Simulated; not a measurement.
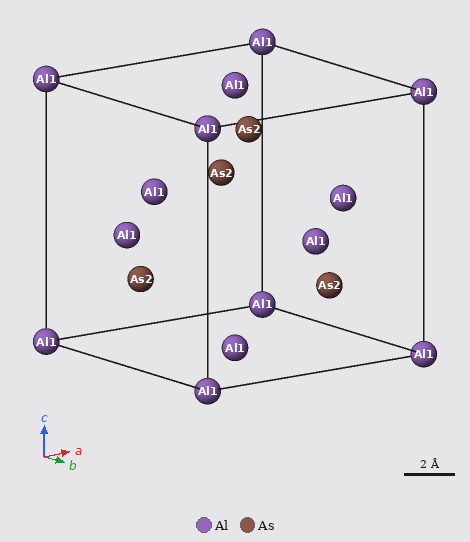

**Figure 1.** The input geometry of the first run (ball-and-stick view of the cell 4 times as large as that of the calculation, set on its symmetry axes, seen at an oblique angle; atoms are numbered from 1 in the order of the input). An atom can appear more than once, as a periodic image.

# Mending a single-point calculation on AlAs

System: AlAs (F-43m, 2 atoms in the cell).
Method of the first run: DFT, PBE, plane waves, PAW, no spin polarisation.

The structure derives from an entry of the Crystallography Open Database. Some settings of this run were made unusual or wrong on purpose. Text and figures count atoms from 1; the logs count them from 0 in places.

## Input, the first run
```yaml
crystal:
  lattice:
    - [0.0, 5.41272121, 5.41272121]
    - [5.41272121, 0.0, 5.41272121]
    - [5.41272121, 5.41272121, 0.0]
  atoms:
    - { symbol: Al, position: [0.0, 0.0, 0.0] }
    - { symbol: As, position: [0.75, 0.75, 0.75] }
basis:
  ecutwfc: 420
  ecutrho_ratio: 4
kpoints:
  mp_grid: { grid: [10, 10, 10] }
hamiltonian:
  xc: pbe
scf:
  occupations: { method: gaussian, width: 0.05 }
  max_iter: 75
output:
  forces: true
  stress: true
```

Launched with:
```bash
dft run input.yaml --threads 4 --pin off --max-ram 7168MiB --backend cpu --events-out ev --progress --plain --runs-dir out
```

Hardware: 4 threads of Arm Neoverse V2, 24 GiB of memory available, shared host.

## Output, shortened to warnings, some set-up lines, iterations and results (the first run)
```
Basis set: ecut = 420 eV, 6183 PW (Γ), exchange–correlation on 108×108×108 points (8 copies of the dense FFT grid, shifted against one another)
Symmetry: 24 space group operations
k-points: 47 of 1000 (time reversal used)
Initial density: superposition of atomic densities (neutral atoms: chi_scale 0, normalization atom), corrected by the library's trained network
[...]
SCF iter   1: F=—  HF=-5387.575253 eV  |F-HF|=—  |Δ(HF+E_count)|=         —  Δρ=7.55e-3  dr2=1.13e0  ethr=1.77e-3  ⟨swp⟩=7.0  Hψ=3730  notcnv=0
SCF iter   2: F=—  HF=-5387.297039 eV  |F-HF|=—  |Δ(HF+E_count)|=   2.78e-1  Δρ=4.41e-3  dr2=3.30e-1  ethr=1.77e-3  ⟨swp⟩=3.0  Hψ=1456  notcnv=0
SCF iter   3: F=—  HF=-5387.316113 eV  |F-HF|=—  |Δ(HF+E_count)|=   1.91e-2  Δρ=1.39e-3  dr2=2.68e-2  ethr=1.77e-3  ⟨swp⟩=2.1  Hψ=762  notcnv=0
SCF iter   4: F=—  HF=-5387.322236 eV  |F-HF|=—  |Δ(HF+E_count)|=   6.12e-3  Δρ=3.36e-4  dr2=8.73e-4  ethr=1.49e-4  ⟨swp⟩=2.3  Hψ=1287  notcnv=0
SCF iter   5: F=—  HF=-5387.322754 eV  |F-HF|=—  |Δ(HF+E_count)|=   5.18e-4  Δρ=2.61e-4  dr2=8.87e-4  ethr=4.85e-6  ⟨swp⟩=2.0  Hψ=1046  notcnv=0
SCF iter   6: F=—  HF=-5387.322416 eV  |F-HF|=—  |Δ(HF+E_count)|=   3.38e-4  Δρ=4.43e-5  dr2=2.48e-5  ethr=4.85e-6  ⟨swp⟩=2.0  Hψ=1048  notcnv=0
SCF iter   7: F=—  HF=-5387.322433 eV  |F-HF|=—  |Δ(HF+E_count)|=   1.69e-5  Δρ=9.27e-6  dr2=6.33e-7  ethr=1.38e-7  ⟨swp⟩=2.0  Hψ=771  notcnv=0
SCF iter   8: F=-5387.322434 eV  HF=-5387.322434 eV  |F-HF|=1.10e-7  |Δ(HF+E_count)|=   9.15e-7  Δρ=3.80e-6  dr2=1.74e-7  ethr=1.76e-9  ⟨swp⟩=4.9  Hψ=2005  notcnv=0
SCF 1 converged in 8 iterations: F = -5387.322434 eV  dr2 = 1.74e-7
SCF converged after 8 iterations
Free energy (F): -5387.322434 eV
Harris-Foulkes:  -5387.322434 eV  (|F-HF|=1.10e-7)
Internal energy: -5387.303070 eV  (E = F + TS)
E sigma→0 (E₀):  -5387.312752 eV
Entropy (-TS):   -0.019364 eV (-9.682 meV/atom)
Fermi energy:    -2.649206 eV
--- Per-component energies (eV) ---
  E_band       = -424.652604
  E_kinetic    = 112.831499
  E_local      = -3324.030845  (includes V_loc(G=0)·N_el)
  E_nonlocal   = -659.444258
  E_hartree    = 1655.388490
  E_xc         = -109.555790
  E_vxc        = -95.162905  (∫ρ·V_xc dr)
  E_paw        = -2300.950349  (= ΣΔE_a)
  E_vpaw       = 230.360808  (= ΣTr[D̂ρ^β])
  E_aug_tail   = 0.000006  (compensation charges beyond the density's cutoff)
  E_ewald      = -761.541824
  E_smearing   = -0.019364  (= −TS)
  E_closure    = -0.000000  (closes the sum)
  Σ components = -5387.322434   (vs F -5387.322434, Δ=0.00e0)
--- Forces (eV/Å), atoms counted from 1 ---
  atom   1  Al     0.00000000    -0.00000000    -0.00000000
  atom   2  As    -0.00000000     0.00000000    -0.00000000
  max |Σ_I F_I| component: 1.79e-17 eV/Å
--- Stress (GPa, compression-positive) ---
       -1.053385      -0.000000       0.000000
        0.000000      -1.053385       0.000000
       -0.000000       0.000000      -1.053385
  P = ⅓ Tr σ = -1.0534 GPa (-10.534 kbar)
```

Question: What should be changed in this input?

Answer: This input holds a deliberate fault: a lattice typed in bohr (`crystal.lattice`). Numbers in bohr are read as ångström, so the cell is 1.89 times too large and the atoms hardly bond. The program still converged; that alone doesn't make its numbers results for the intended system.

A run of the same system that converges differs from this input as follows (lines with − go, lines with + come):
```diff
-    - [0.0, 5.41272121, 5.41272121]
-    - [5.41272121, 0.0, 5.41272121]
-    - [5.41272121, 5.41272121, 0.0]
+    - [0.0, 2.8398033913, 2.8398033913]
+    - [2.8398033913, 0.0, 2.8398033913]
+    - [2.8398033913, 2.8398033913, 0.0]
-  max_iter: 75
+  eigenvalues: true
```

## Output, shortened to warnings, some set-up lines, iterations and results (the second run)
```
Basis set: ecut = 420 eV, 893 PW (Γ), exchange–correlation on 54×54×54 points (8 copies of the dense FFT grid, shifted against one another)
Symmetry: 24 space group operations
k-points: 47 of 1000 (time reversal used)
Initial density: superposition of atomic densities (neutral atoms: chi_scale 0, normalization atom), corrected by the library's trained network
[...]
SCF iter   1: F=—  HF=-5394.610085 eV  |F-HF|=—  |Δ(HF+E_count)|=         —  Δρ=1.73e-3  dr2=2.54e-3  ethr=1.77e-3  ⟨swp⟩=5.5  Hψ=3690  notcnv=0
SCF iter   2: F=—  HF=-5394.609176 eV  |F-HF|=—  |Δ(HF+E_count)|=   9.09e-4  Δρ=5.21e-4  dr2=1.21e-4  ethr=1.41e-5  ⟨swp⟩=1.8  Hψ=1084  notcnv=0
SCF iter   3: F=—  HF=-5394.609218 eV  |F-HF|=—  |Δ(HF+E_count)|=   4.21e-5  Δρ=2.12e-4  dr2=1.50e-5  ethr=6.71e-7  ⟨swp⟩=1.8  Hψ=716  notcnv=0
SCF iter   4: F=—  HF=-5394.609184 eV  |F-HF|=—  |Δ(HF+E_count)|=   3.33e-5  Δρ=2.62e-5  dr2=1.64e-7  ethr=8.34e-8  ⟨swp⟩=2.0  Hψ=798  notcnv=0
SCF iter   5: F=-5394.609185 eV  HF=-5394.609185 eV  |F-HF|=1.01e-8  |Δ(HF+E_count)|=   2.40e-7  Δρ=2.72e-6  dr2=3.50e-9  ethr=9.14e-10  ⟨swp⟩=2.8  Hψ=1019  notcnv=0
SCF iter   6: F=-5394.609185 eV  HF=-5394.609185 eV  |F-HF|=5.28e-10  |Δ(HF+E_count)|=   3.42e-9  Δρ=1.06e-6  dr2=3.11e-10  ethr=1.94e-11  ⟨swp⟩=1.1  Hψ=1837  notcnv=0
SCF 1 converged in 6 iterations: F = -5394.609185 eV  dr2 = 3.11e-10
SCF converged after 6 iterations
Free energy (F): -5394.609185 eV
Harris-Foulkes:  -5394.609185 eV  (|F-HF|=5.28e-10)
Internal energy: -5394.609185 eV  (E = F + TS)
E sigma→0 (E₀):  -5394.609185 eV
Fermi energy:    6.988845 eV
--- Per-component energies (eV) ---
  E_band       = -268.103504
  E_kinetic    = 126.513336
  E_local      = -2121.254542  (includes V_loc(G=0)·N_el)
  E_nonlocal   = -659.968784
  E_hartree    = 1133.654762
  E_xc         = -118.979148
  E_vxc        = -108.282447  (∫ρ·V_xc dr)
  E_paw        = -2303.061095  (= ΣΔE_a)
  E_vpaw       = 227.579705  (= ΣTr[D̂ρ^β])
  E_aug_tail   = 0.000006  (compensation charges beyond the density's cutoff)
  E_ewald      = -1451.513719
  E_smearing   = -0.000000  (= −TS)
  E_closure    = -0.000000  (closes the sum)
  Σ components = -5394.609185   (vs F -5394.609185, Δ=0.00e0)
--- Forces (eV/Å), atoms counted from 1 ---
  atom   1  Al    -0.00000000     0.00000000    -0.00000000
  atom   2  As     0.00000000    -0.00000000     0.00000000
  max |Σ_I F_I| component: 1.56e-16 eV/Å
--- Stress (GPa, compression-positive) ---
        1.825894      -0.000000      -0.000000
       -0.000000       1.825894       0.000000
       -0.000000       0.000000       1.825894
  P = ⅓ Tr σ = 1.8259 GPa (18.259 kbar)
```

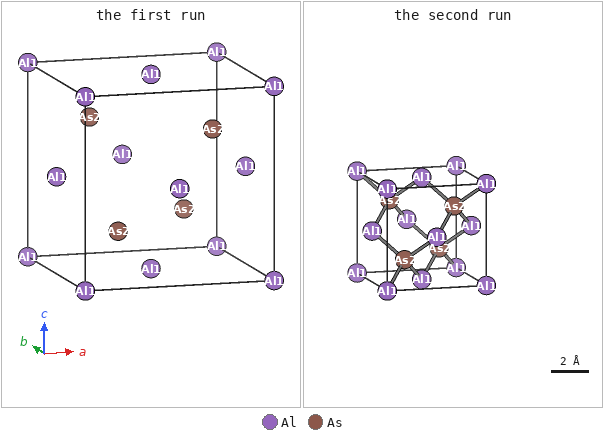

**Figure 2.** The two input geometries at one scale (ball-and-stick view of the cell 4 times as large as that of the calculation, set on its symmetry axes, seen slightly off an axis). No atom moves by more than 0.005 Å relative to the cell. The volume changes by −85.6 %, with a = b = c 10.825 → 5.680 Å (−47.5 %). Among the contacts that change: Al1–As2 4.688 → 2.459 Å.

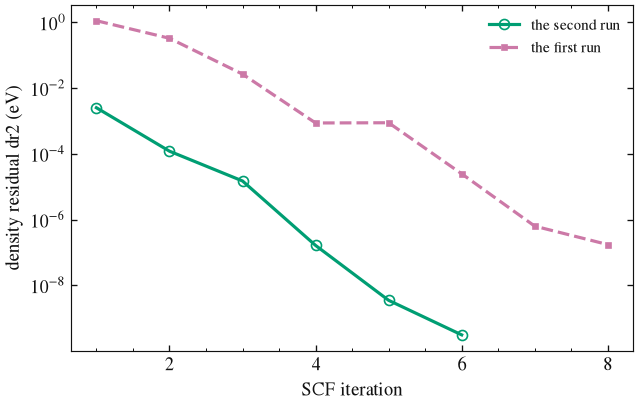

**Figure 3.** Convergence of the two runs: density residual dr2 against the SCF iteration. The second run takes 6 iterations in all, and the first run takes 8.

## The two runs side by side

| quantity | the first run | the second run |
| --- | --- | --- |
| outcome | converged | converged |
| free energy per atom (eV) | −2693.6612 | −2697.3046 |
| energy per atom, smearing taken to zero (eV) | −2693.6564 | −2697.3046 |
| gap on the mesh (eV) | – | 1.46 |
| pressure (GPa) | −1.05 | 1.83 |
| volume per atom (Å³) | 158.58 | 22.90 |
| largest force (eV/Å) | 0.000 | 0.000 |
| SCF iterations | 8 | 6 |
| irreducible k-points | 47 | 47 |
| plane waves at Γ | 6183 | 893 |
| wall time (shared host) | 4.2 s | 0.75 s |

With the same functional and potentials, the second run lies 3643.4 meV per atom lower. The pressure goes from −1.05 to 1.83 GPa. The volume per atom goes from 158.58 to 22.90 Å³. The SCF takes 6 iterations against 8. The plane waves at Γ go from 6183 to 893.
